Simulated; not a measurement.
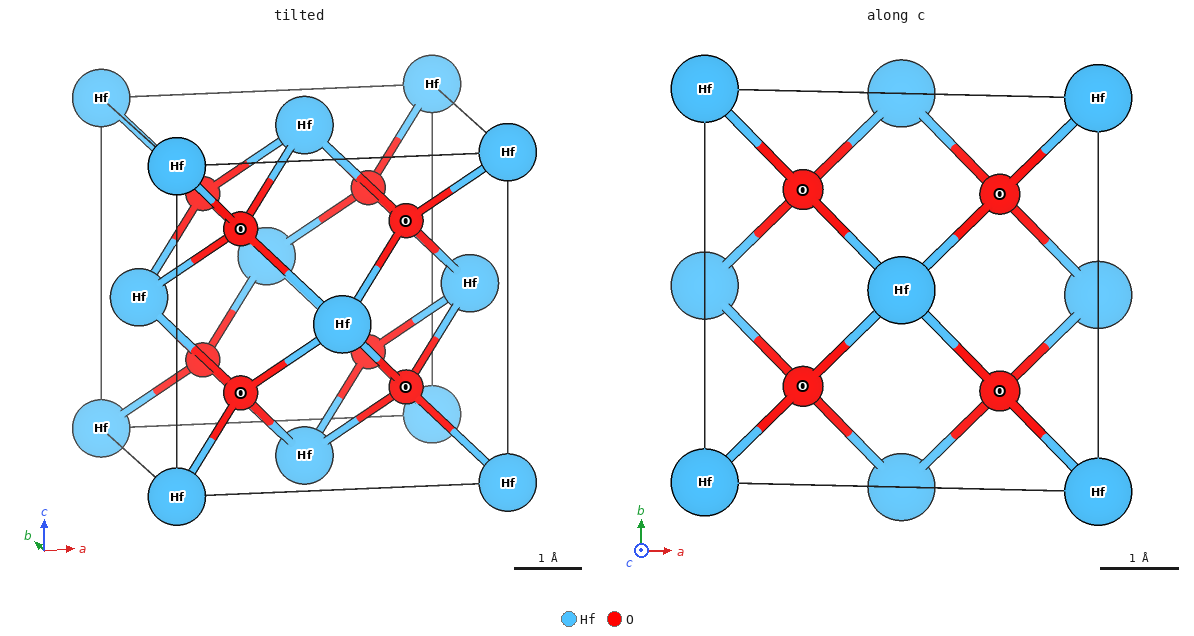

This ball-and-stick model is shown slightly off an axis and along the c axis. Atoms at the boundary of the drawn cell (a repeat of the simulation cell) (the box) are drawn once for each face, edge or corner they touch.

HfO2, a = 5.059 Å, b = 5.059 Å, c = 5.058 Å, α = 90.00°, β = 90.00°, γ = 91.36°. Strictly the space group is Immm (No. 71, within 0.01 Å). It is a distorted form of a face-centred cubic structure, space group Fm-3m (No. 225) within 0.25 Å: fluorite (CaF₂ type). Origin of the cell: a structure as deposited in the Crystallography Open Database. The cell was then strained or its atoms displaced on purpose. It was run through an electronic-structure code as a DFT input.

This one geometry was computed with an electronic-structure code (DFT, plane waves, PAW) at three levels of theory: HSE06, PBE and r2SCAN. It was relaxed with r2SCAN and then strained.

Which level gives the highest pressure at this volume, and what does that say about its equilibrium volume?

Highest: PBE (6.1 GPa), which points to the largest equilibrium volume. Lowest, with the smallest volume: HSE06 (-0.3 GPa) and r2SCAN (0.1 GPa). Levels within 0.5 GPa of each other can't be told apart.

How does the band gap change with the level of theory?

PBE: a gap of 3.80 eV, direct; r2SCAN: a gap of 4.30 eV, direct; HSE06: a gap of 5.41 eV, direct.

Collect the results in a table.

| level | cutoff (eV) | k-mesh of the run's cell | gap (eV) | pressure (GPa) |
| --- | --- | --- | --- | --- |
| HSE06 | 420 | 6×6×6 | 5.41 | -0.3 |
| PBE | 420 | 8×8×8 | 3.80 | 6.1 |
| r2SCAN | 500 | 8×8×8 | 4.30 | 0.1 |

Gaps are taken on the k-mesh or band path of each run.

Wall times with 3 atoms in the input: PBE single point, 1.8 s; r2SCAN single point, 4.3 s; HSE06 single point, 51 s. They ran on 4 threads of Arm Neoverse V1. Launch command: `dft run input.yaml --threads 4 --pin off --max-ram 4608MiB --backend cpu --events-out ev --progress --plain --runs-dir out`. The times give a sense of scale, and aren't a controlled comparison. The hosts were shared, and the program was a development build.
